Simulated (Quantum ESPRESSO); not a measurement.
**Rh: 7 runs along one coordinate**

System: Rh (1 atom in the cell).
Method: Kohn-Sham DFT of a periodic cell, AM05, spin-orbit coupling, PseudoDojo 0.4 FR PBE standard, no spin polarisation (Quantum ESPRESSO 7.5).

The 7 runs differ only in the geometry, by an even scaling of the cell at fixed fractional positions. The structure derives from an entry of the Crystallography Open Database.

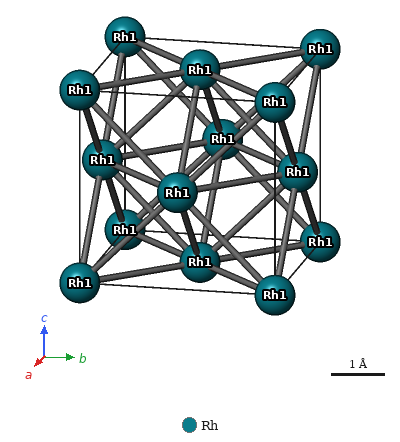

Figure 1. The structure of run 4 (ball-and-stick view of the cell 4 times as large as that of the calculation, set on its symmetry axes, seen slightly off an axis; atoms are numbered from 1 in the order of the input). An atom can appear more than once, as a periodic image.

**Input of run 4**
```
&CONTROL
  calculation = 'scf'
  prefix = 'pwscf'
  outdir = './tmp'
  pseudo_dir = './pseudo'
  tprnfor = .true.
  tstress = .true.
  disk_io = 'nowf'
/
&SYSTEM
  ibrav = 0
  nat = 1
  ntyp = 1
  ecutwfc = 88
  nbnd = 30
  input_dft = 'XC-000I-000I-120L-135L-000I-000I'
  occupations = 'smearing'
  smearing = 'fd'
  degauss = 0.00367493
  noncolin = .true.
  lspinorb = .true.
/
&ELECTRONS
  conv_thr = 2d-10
  electron_maxstep = 120
  mixing_beta = 0.5
/
ATOMIC_SPECIES
Rh   102.9055 Rh.upf
CELL_PARAMETERS angstrom
   0.0000000000    1.8978500000    1.8978500000
   1.8978500000    0.0000000000    1.8978500000
   1.8978500000    1.8978500000    0.0000000000
ATOMIC_POSITIONS crystal
Rh     0.0000000000    0.0000000000    0.0000000000
K_POINTS automatic
12 12 12 0 0 0
```

Command:
```bash
OMP_NUM_THREADS=1 pw.x -in pw.in > pw.out
```

Lattice vectors (Å) and fractional positions of run 4:
```
   0.000000    1.897850    1.897850
   1.897850    0.000000    1.897850
   1.897850    1.897850    0.000000
Rh  0.000000  0.000000  0.000000
```

Run 2 differs from it as follows:
```diff
-   0.0000000000    1.8978500000    1.8978500000
-   1.8978500000    0.0000000000    1.8978500000
-   1.8978500000    1.8978500000    0.0000000000
+   0.0000000000    1.8722002341    1.8722002341
+   1.8722002341    0.0000000000    1.8722002341
+   1.8722002341    1.8722002341    0.0000000000
```

**Results, with one run withheld**

```csv
run,volume per atom (Å³),"free energy per atom, from the lowest run given (meV)",pressure (GPa)
1,12.851,29.11,15.72
2,13.125,?,?
3,13.398,0.00,1.59
4,13.671,2.11,−4.25
5,13.945,13.59,−9.40
6,14.218,33.33,−13.94
7,14.492,60.35,−17.93
```

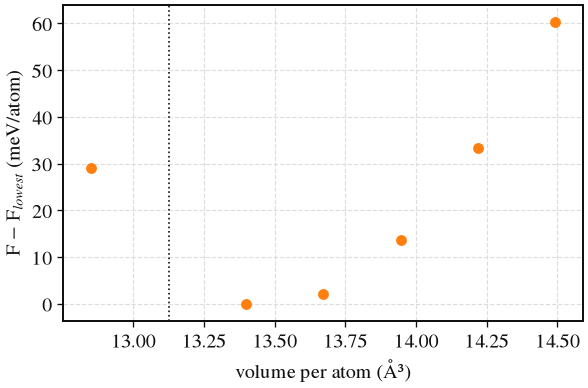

Figure 2. Free energy per atom of the runs given; the dotted line marks run 2.

Fit the runs given and predict run 2.

A cubic polynomial in V^(−2/3) (the Birch–Murnaghan form), fitted to the 6 runs given, misses them by at most 0.02 meV per atom. With x = V^(−2/3) − 0.17428 Å⁻², it reads F = 4.3173 − 4092 x + 8.7555e+05 x² + 3.1799e+06 x³ (meV per atom). At run 2 it gives 8.49 meV per atom, and the run itself gives 8.53. The slope of the fit gives a pressure −dF/dV of 8.37 GPa there, and the run prints 8.22 GPa. The two needn't agree exactly: the fit is approximate, and the printed stress carries an error of its own. The fit has its minimum at 13.476 Å³ per atom, where V d²F/dV² gives 296 GPa: the bulk modulus at this level, since symmetry fixes the shape and the positions.

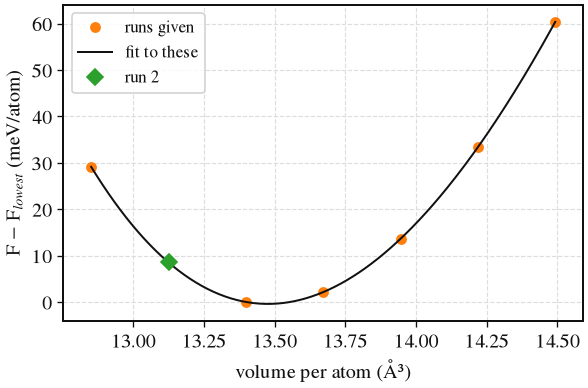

Figure 3. The fit and the withheld run.

**Some lines of the output (run 2)**
```
[...]
     unit-cell volume          =      88.5694 (a.u.)^3
     number of k points=    72  Fermi-Dirac smearing, width (Ry)=  0.0037
     total energy              =    -234.09106588 Ry
     total energy              =    -234.12665277 Ry
     total energy              =    -234.12797710 Ry
     total energy              =    -234.12802968 Ry
     total energy              =    -234.12803084 Ry
     total energy              =    -234.12803100 Ry
     the Fermi energy is    23.9676 ev
!    total energy              =    -234.12803100 Ry
     The total energy is F=E-TS. E is the sum of the following terms:
     Computing stress (Cartesian axis) and pressure
          total   stress  (Ry/bohr**3)                   (kbar)     P=       82.20
```

Notes: Further notes kept with the run: potentials made for another functional. Points of doubt noted for this run: potentials made for another functional.

Timing: 7 timed runs behind this (AM05 single point with spin-orbit coupling) took 45 to 53 s of wall time each (median 51 s), on one thread of Intel Xeon Platinum 8581C (Emerald Rapids). The hosts were shared, so the times are rough.
